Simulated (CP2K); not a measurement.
# A series of single points on Au

System: Au (2 atoms in the cell).
Method: Kohn-Sham DFT of a periodic cell, PBEsol, GTH-PBE with UZH-TZVP basis, no spin polarisation (CP2K 2026.2).

The 6 runs differ only in the geometry, by an even scaling of the cell at fixed fractional positions. The structure derives from a Materials Project entry.

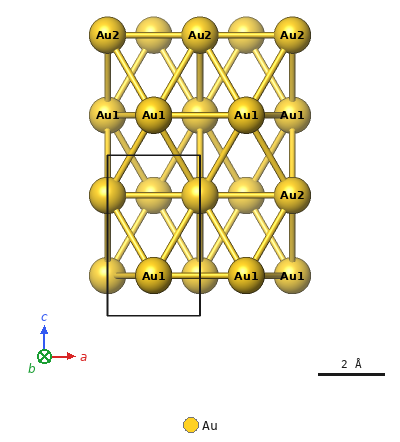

Figure 1. The structure of run 4 (ball-and-stick view of the cell 2 times as large as that of the calculation, set on its symmetry axes, repeated 2 × 1 × 2, along the b axis; atoms are numbered from 1 in the order of the input). An atom can appear more than once, as a periodic image.

## Input of run 4
```
&GLOBAL
  PROJECT au_eos
  RUN_TYPE ENERGY_FORCE
  PRINT_LEVEL LOW
&END GLOBAL
&FORCE_EVAL
  METHOD QS
  STRESS_TENSOR ANALYTICAL
  &DFT
    BASIS_SET_FILE_NAME BASIS_MOLOPT_UZH
    POTENTIAL_FILE_NAME POTENTIAL_UZH
    WFN_RESTART_FILE_NAME previous-RESTART.kp
    &MGRID
      CUTOFF 500
      REL_CUTOFF 60
      NGRIDS 5
    &END MGRID
    &QS
      METHOD GPW
      EPS_DEFAULT 1.0E-10
    &END QS
    &KPOINTS
      SCHEME MONKHORST-PACK 11 11 6
      GAMMA_CENTERED T
      SYMMETRY T
      SYMMETRY_BACKEND SPGLIB
    &END KPOINTS
    &SCF
      SCF_GUESS RESTART
      EPS_SCF 1.0E-6
      MAX_SCF 100
      ADDED_MOS 16
      CHOLESKY OFF
      EPS_EIGVAL 1.0E-7
      &DIAGONALIZATION ON
        ALGORITHM STANDARD
      &END DIAGONALIZATION
      &MIXING ON
        METHOD BROYDEN_MIXING
        ALPHA 0.4
        BETA 1.5
        NBUFFER 8
      &END MIXING
      &SMEAR ON
        METHOD FERMI_DIRAC
        ELECTRONIC_TEMPERATURE 580.23
      &END SMEAR
    &END SCF
    &XC
      &XC_FUNCTIONAL
        &GGA_X_PBE_SOL
        &END GGA_X_PBE_SOL
        &GGA_C_PBE_SOL
        &END GGA_C_PBE_SOL
      &END XC_FUNCTIONAL
    &END XC
    &PRINT
      &KPOINTS ON
      &END KPOINTS
      &MULLIKEN ON
      &END MULLIKEN
      &MO ON
        ENERGIES T
        OCCUPATION_NUMBERS T
        &EACH
          QS_SCF 0
        &END EACH
        ADD_LAST NUMERIC
      &END MO
    &END PRINT
  &END DFT
  &SUBSYS
    &CELL
      A 2.9390262157 0.0000000000 0.0000000000
      B -1.5656016864 2.4873211405 0.0000000000
      C 0.0000000000 0.0000000000 4.9255756512
      PERIODIC XYZ
    &END CELL
    &COORD
      Au  -0.0580287220 1.6548843251 1.2313939128
      Au  1.4314532513 0.8324368154 3.6941817384
    &END COORD
    &KIND Au
      BASIS_SET TZVP-MOLOPT-PBE-GTH-q11
      POTENTIAL GTH-PBE-q11
    &END KIND
    &PRINT
      &ATOMIC_COORDINATES ON
      &END ATOMIC_COORDINATES
      &CELL ON
      &END CELL
      &SYMMETRY ON
      &END SYMMETRY
    &END PRINT
  &END SUBSYS
  &PRINT
    &FORCES ON
    &END FORCES
    &STRESS_TENSOR ON
    &END STRESS_TENSOR
  &END PRINT
&END FORCE_EVAL
```

Command:
```bash
OMP_NUM_THREADS=1 cp2k.psmp -i au_eos.inp -o au_eos.out
```

Lattice vectors (Å) and fractional positions of run 4:
```
   2.939026    0.000000    0.000000
  -1.565602    2.487321    0.000000
   0.000000    0.000000    4.925576
Au  0.334672  0.665328  0.250000
Au  0.665328  0.334672  0.750000
```

Run 3 differs from it as follows:
```diff
-      A 2.9390262157 0.0000000000 0.0000000000
-      B -1.5656016864 2.4873211405 0.0000000000
-      C 0.0000000000 0.0000000000 4.9255756512
+      A 2.9000941321 0.0000000000 0.0000000000
+      B -1.5448627983 2.4543726101 0.0000000000
+      C 0.0000000000 0.0000000000 4.8603285560
-      Au  -0.0580287220 1.6548843251 1.2313939128
-      Au  1.4314532513 0.8324368154 3.6941817384
+      Au  -0.0572600391 1.6329627463 1.2150821390
+      Au  1.4124913729 0.8214098638 3.6452464170
```

## Results, with one run withheld

```tsv
run	volume per atom (Å³)	free energy per atom, from the lowest run given (meV)	pressure (GPa)
1	16.592	39.33	12.99
2	16.945	16.05	8.25
3	17.298	?	?
4	18.004	0.00	−2.66
5	18.357	8.95	−5.40
6	18.710	23.56	−7.80
```

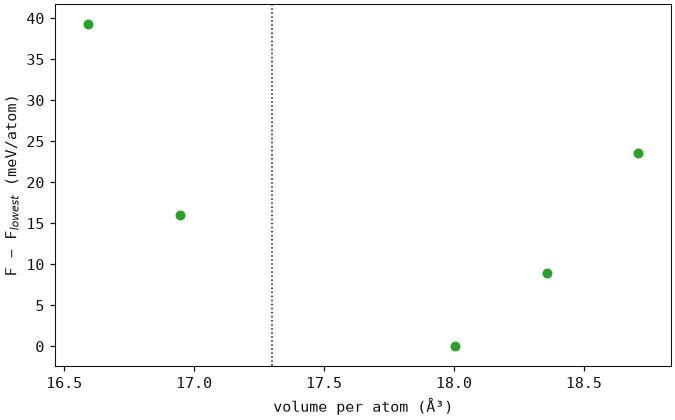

Figure 2. Free energy per atom of the runs given; the dotted line marks run 3.

What should run 3 give?

A cubic polynomial in V^(−2/3) (the Birch–Murnaghan form), fitted to the 5 runs given, misses them by under 0.01 meV per atom. With x = V^(−2/3) − 0.14729 Å⁻², it reads F = −2.5329 + 138.93 x + 9.5242e+05 x² + 5.9222e+06 x³ (meV per atom). At run 3 it gives 2.53 meV per atom, and the run itself gives 2.53. The slope of the fit gives a pressure −dF/dV of 4.11 GPa there, and the run prints 4.11 GPa. The fit has its minimum at 17.704 Å³ per atom, where V d²F/dV² gives 166 GPa. Cell shape and fractional positions are held, so this is the stiffness under even scaling; the relaxed bulk modulus wasn't computed.

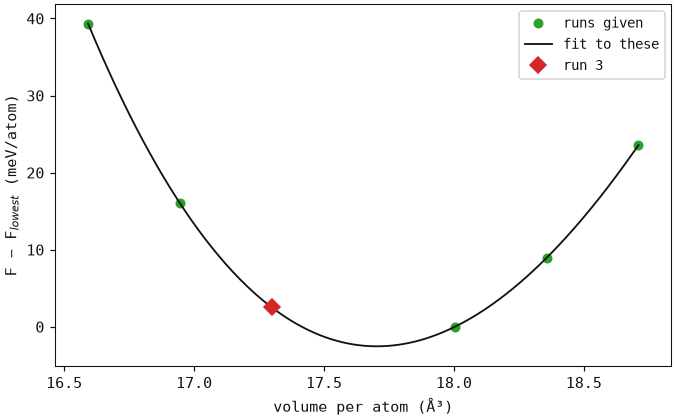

Figure 3. The fit and the withheld run.

## Some lines of the output (run 3)
```
[...]
 CELL| Volume [angstrom^3]:                                            34.595389
 CELL_REF| Volume [angstrom^3]:                                        34.595389
                        Smear method:                                FERMI_DIRAC
  Step     Update method      Time    Convergence         Total energy    Change
  Fermi energy:                                                 0.37272860247667
  Total energy:                                               -66.17892489101087
  Total energy (extrapolated to T->0):                        -66.17879061363701
 MO| E(Fermi):            0.372729 a.u.         10.142461 eV
```

Notes: Spin–orbit coupling is left out, which matters for Au.

Run times: 6 timed runs behind this (PBEsol single point; inputs of 2 atoms) took 1.9 to 2.1 min of wall time each (median 2 min), on one thread of Arm Neoverse V1. The hosts were shared with other jobs, which can slow a run.
